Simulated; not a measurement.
# Calculations on NbH₂

## 1. Vibrations

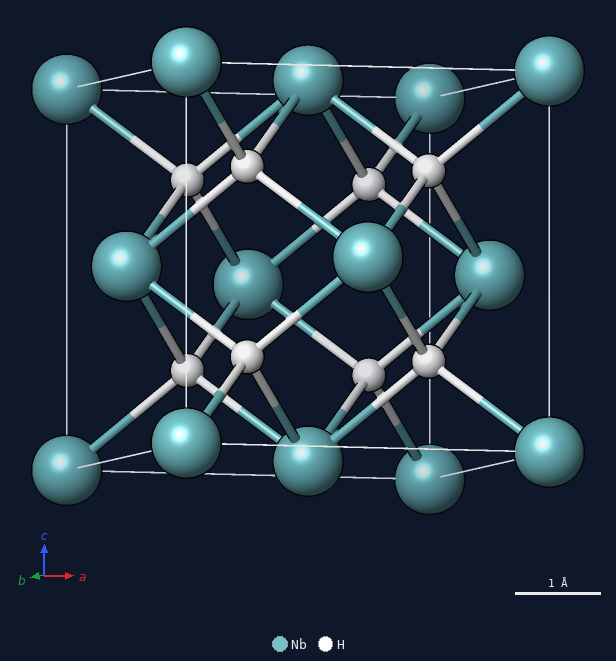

Lattice vibrations of a crystal of NbH2 relaxed at 3 GPa, space group Fm-3m (No. 225), at the zone centre. A ball-and-stick model of the conventional cell (4 times the calculation's cell), seen from a free direction. Lengths and directions refer to the drawn axes.

Method: DFT PBEsol, scalar-relativistic, plane waves, PAW. (plane-wave cutoff 420 eV; k-point mesh 16 × 16 × 16; occupations fermi dirac; smearing width 0.15 eV; target pressure 3 GPa; no spin polarisation)

The frequencies depend somewhat on the k-mesh and the smearing.

**List the optical modes.**

The calculation's cell holds 3 atoms, so there are 6 optical modes, in 2 levels. The optical modes span T₁u + T₂g. No level is unstable.

| level | symmetry | frequency (cm⁻¹) | activity |
| --- | --- | --- | --- |
| 1 | T₁u | 1138 | infrared-active |
| 2 | T₂g | 1317 | Raman-active |

In this calculation the crystal has no gap, so free carriers would screen its infrared response.

The displacement patterns (one member of each degenerate set):

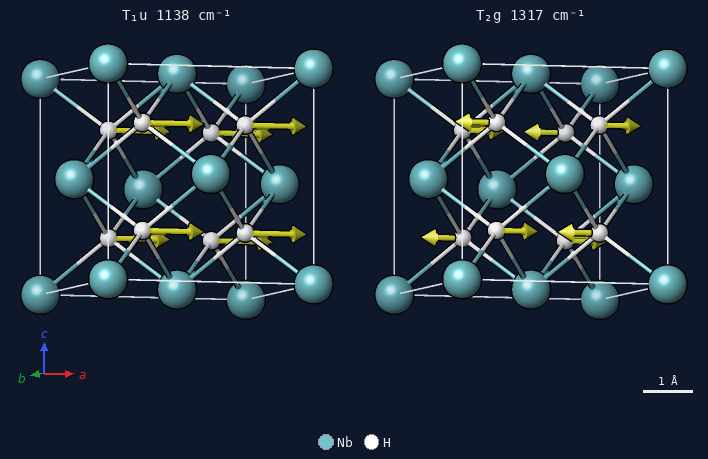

## 2. Vibrations

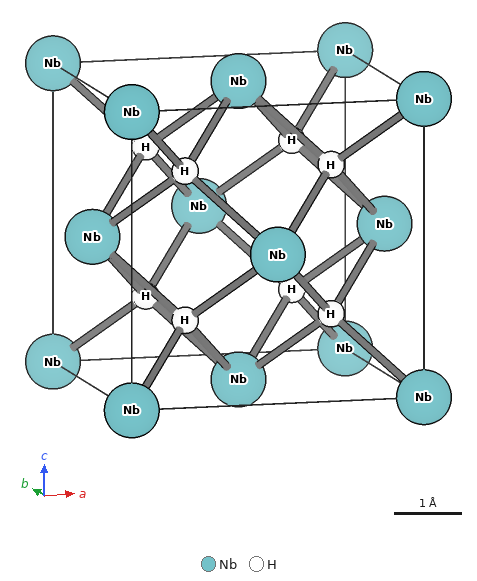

Phonons of a crystal of NbH₂ at 1.02 times its rest volume, space group Fm-3m (No. 225), at the zone centre. Style: ball-and-stick. Shown: the conventional cell (4 times the calculation's cell), slightly off an axis. Lengths and directions refer to the drawn axes.

Level of theory: DFT PBEsol, scalar-relativistic, plane waves, PAW.

Input
```yaml
crystal:
  lattice:
    - [0.0, 2.2752893379, 2.2752893379]
    - [2.2752893379, 0.0, 2.2752893379]
    - [2.2752893379, 2.2752893379, 0.0]
  atoms:
    - { symbol: Nb, position: [0.0, 0.0, 0.0] }
    - { symbol: H, position: [0.25, 0.25, 0.25] }
    - { symbol: H, position: [0.75, 0.75, 0.75] }
basis:
  ecutwfc: 420
kpoints:
  mp_grid: { grid: [16, 16, 16] }
hamiltonian:
  xc: pbesol
scf:
  occupations: { method: fermi_dirac, width: 0.15 }
output:
  eigenvalues: true
phonons:
  method: dfpt
  eigenvectors: true
```

Run as
```bash
dft run input.yaml --threads 1 --pin off --max-ram 3072MiB --backend cpu --events-out ev --progress --plain --runs-dir out
```

The frequencies depend somewhat on the k-mesh and the smearing.

**List the optical modes.**

The calculation's cell holds 3 atoms, so there are 6 optical modes, in 2 levels. The optical modes span T₁u + T₂g. No level is unstable.

| level | symmetry | frequency (cm⁻¹) | activity |
| --- | --- | --- | --- |
| 1 | T₁u | 1078 | infrared-active |
| 2 | T₂g | 1265 | Raman-active |

In this calculation the crystal has no gap, so free carriers would screen its infrared response.

The modes drawn as arrows (one member of each degenerate set):

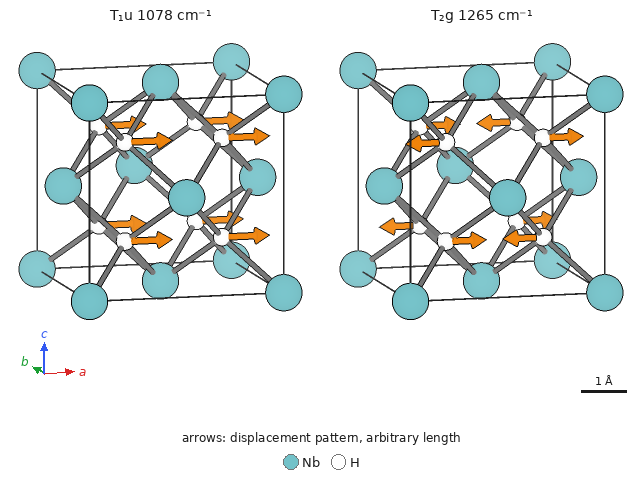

## 3. Softest mode

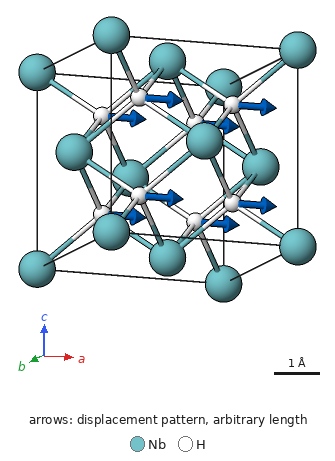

The lowest optical mode of crystalline NbH2, space group Fm-3m (No. 225), at the zone centre. The blue arrows are the displacements of the atoms (eigenvector over the root of the mass), of arbitrary overall length and sign. A ball-and-stick model of the conventional cell (4 times the calculation's cell), seen from a free direction. Lengths and directions refer to the drawn axes.

Computed with DFT PBEsol, scalar-relativistic, plane waves, PAW. (plane-wave cutoff 420 eV; k-point mesh 16 × 16 × 16; occupations fermi dirac; smearing width 0.15 eV; no spin polarisation)

The frequencies depend somewhat on the k-mesh and the smearing.

Is the structure stable against all modes at this point?

Answer. Yes: this softest mode has a real frequency, and so have all others here. That speaks for this wave vector alone: the rest of the zone isn't judged here. This is the T₁u mode (triply degenerate; one member of the set is drawn) at 1112 cm⁻¹, the lowest optical level, infrared-active by symmetry. The Nb atoms hardly move; the H sublattice moves as a whole against them, along a; the kinetic energy is shared as H 98 %, Nb 2 %. In this calculation the crystal has no gap, so free carriers would screen its infrared response.

## 4. Softest mode

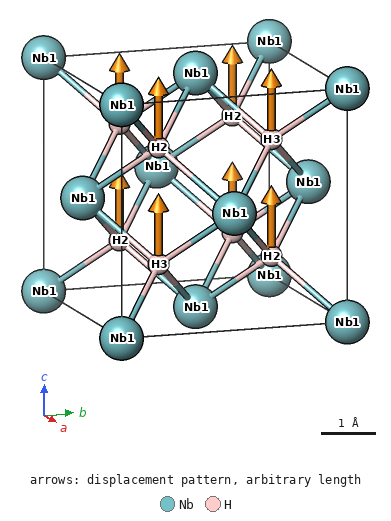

The lowest optical mode of a crystal of NbH$_{2}$ at 0.98 times its rest volume, space group Fm-3m (No. 225), at the zone centre. The orange arrows are the displacements of the atoms (eigenvector over the root of the mass), of arbitrary overall length and sign. A ball-and-stick model of the conventional cell (4 times the calculation's cell), seen slightly off an axis. Lengths and directions refer to the drawn axes.

Computed with DFT PBEsol, scalar-relativistic, plane waves, PAW. (plane-wave cutoff 420 eV; k-point mesh 16 × 16 × 16; occupations fermi dirac; smearing width 0.15 eV; no spin polarisation)

The frequencies depend somewhat on the k-mesh and the smearing.

Question: Is this crystal at a minimum with respect to the drawn distortion?

Answer: Yes: this softest mode has a real frequency, and so have all others here. That speaks for this wave vector alone: the rest of the zone isn't judged here. This is the T₁u mode (triply degenerate; one member of the set is drawn) at 1146 cm⁻¹, the lowest optical level, infrared-active by symmetry. The Nb atoms hardly move; the H sublattice moves as a whole against them, along c; the kinetic energy is shared as H 98 %, Nb 2 %. In this calculation the crystal has no gap, so free carriers would screen its infrared response.

Cost: 4 timed runs behind this (PBEsol phonon) needed 25 to 26 s of wall time each, on one thread of Arm Neoverse V1. The hosts were shared, and the program was a development build.
